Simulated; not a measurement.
System: BaTiO₃, space group P4mm (No. 99).

Structure:
```yaml
crystal:
  lattice:
    - [3.95530, 0.00000, 0.00000]
    - [0.00000, 3.95530, 0.00000]
    - [0.00000, 0.00000, 4.04498]
  atoms:
    - { symbol: Ba, position: [0.00000, 0.00000, 0.99802] }
    - { symbol: Ti, position: [0.50000, 0.50000, 0.48277] }
    - { symbol: O, position: [0.50000, 0.50000, 0.02790] }
    - { symbol: O, position: [0.50000, 0.00000, 0.51716] }
    - { symbol: O, position: [0.00000, 0.50000, 0.51716] }
```

How it was computed, with an electronic-structure code: Born effective charges by linear response at the zone centre, in units of the proton charge, Cartesian axes of the given cell; DFT, PBEsol, plane waves, PAW. Level: PBEsol, no spin polarisation.

```tsv
setting	value
periodic directions	3
potentials	PAW
wave cutoff	420 eV
k mesh	6×6×6
```

Predict the mean Born effective charge of each atom. The cases: Ba; Ti; O 1; O 2; O 3.

The largest in size is that of Ti, 6.59 e, and the charges add up to 0.00 e. O 2 and O 3 are equally anisotropic; for O 2: its diagonal components run from −5.61 to −1.97 e. The Born charge xx, in e, is 2.760 for Ba, 7.023 for Ti, −2.033 for O 1, −2.140 for O 2 and −5.611 for O 3. The Born charge zz, in e, is 2.860 for Ba, 5.731 for Ti, −4.655 for O 1, −1.968 for O 2 and −1.968 for O 3.

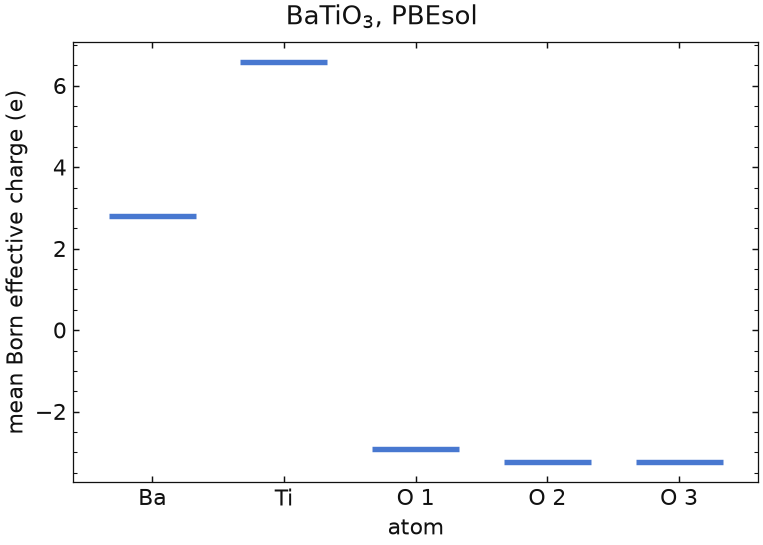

Timing: the PBEsol phonon run behind this took 2.2 min (wall time) on 2 threads of AMD EPYC 7R13 (Zen 3), with a peak memory of 1.2 GiB. Command: `dft run input.yaml --threads 2 --pin off --max-ram 29491MiB --backend cpu --events-out ev --progress --plain --runs-dir out`. The host was shared, and the program was a development build.
